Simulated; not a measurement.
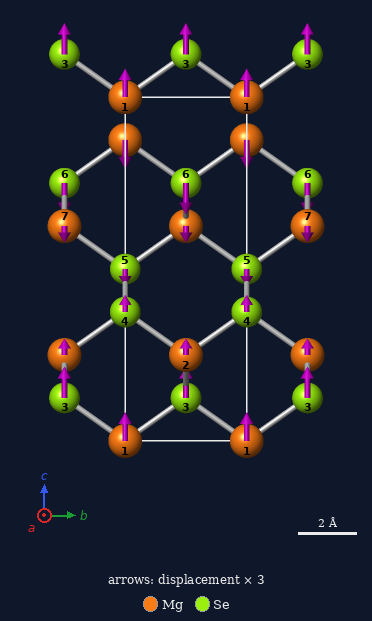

A relaxation of an interface cell of composition MgSe. The starting structure is drawn; purple arrows show the displacements (the part carried along by the change of the cell is left out), magnified 3 times.

A ball-and-stick model of the cell of the calculation, seen along the a axis.

Case: antiphase boundary on (0 0 1), species swapped.

All numbers below come from DFT PBEsol, scalar-relativistic, plane waves, PAW.

The input:
```yaml
crystal:
  lattice:
    - [4.1986978108, 0.0, 0.0]
    - [0.0, 4.1986978108, 0.0]
    - [0.0, 0.0, 11.8757107768]
  atoms:
    - { symbol: Mg, position: [0.0, 0.0, 0.0] }
    - { symbol: Mg, position: [0.5, 0.5, 0.25] }
    - { symbol: Se, position: [0.0, 0.5, 0.125] }
    - { symbol: Se, position: [0.5, 0.0, 0.375] }
    - { symbol: Se, position: [0.0, 0.0, 0.5] }
    - { symbol: Se, position: [0.5, 0.5, 0.75] }
    - { symbol: Mg, position: [0.0, 0.5, 0.625] }
    - { symbol: Mg, position: [0.5, 0.0, 0.875] }
basis:
  ecutwfc: 420
kpoints:
  mp_grid: { grid: [6, 6, 2] }
hamiltonian:
  xc: pbesol
scf:
  occupations: { method: gaussian, width: 0.05 }
output:
  forces: true
  stress: true
  eigenvalues: true
  populations: true
  write_density: true
  write_potential: true
  elf: true
  volumetric_format: npy
relax:
  adjacent_minimum: "off"
  f_tol: 0.02
  max_steps: 45
  cell: { fix: [a, b, alpha, beta, gamma], stress_tol: 0.1 }
```

Command:
```bash
dft run input.yaml --threads 2 --pin off --max-ram 5120MiB --backend cpu --events-out ev --progress --plain --runs-dir out
```

Describe the change and its energy.

The largest moves relative to the cell, 0.36 Å, are those of Se3 and Se6. Se6 goes along −c. By element the largest moves are Se 0.36 Å, Mg 0.33 Å. The drawn cell changes as follows: a = b unchanged at 4.199 Å, c 11.876 → 12.560 Å (+5.8 %); the volume changes by +5.8 %. Among the contacts that change: Mg1–Mg8 2.571 → 3.065 Å, Se4–Se5 2.571 → 2.405 Å, Mg1–Se3 2.571 → 2.640 Å, Mg2–Se4 2.571 → 2.626 Å. Bond angles that change, for instance: Se4–Se5–Se4 109.5° → 121.6°, Se3–Mg1–Se3 109.5° → 105.4°, Mg1–Se3–Mg1 109.5° → 105.4°. After 4 accepted moves (5 points after the start) the energy has fallen by 0.945 eV per cell of the calculation. The largest force component goes from 1.8 to 0.0037 eV/Å. Pressure: 3.90 GPa at the start and 2.51 GPa at the end. The SCF was repeated once at an unchanged geometry on a basis and grid sized afresh for the cell, which shifted the energy by 0.6 meV per cell of the calculation at most.

The PBEsol cell relaxation behind this (8 atoms in its input) took 78 s on 2 threads of Arm Neoverse V2, with a peak memory of 0.69 GiB. The host was shared, so the time is rough. The program was a development build.
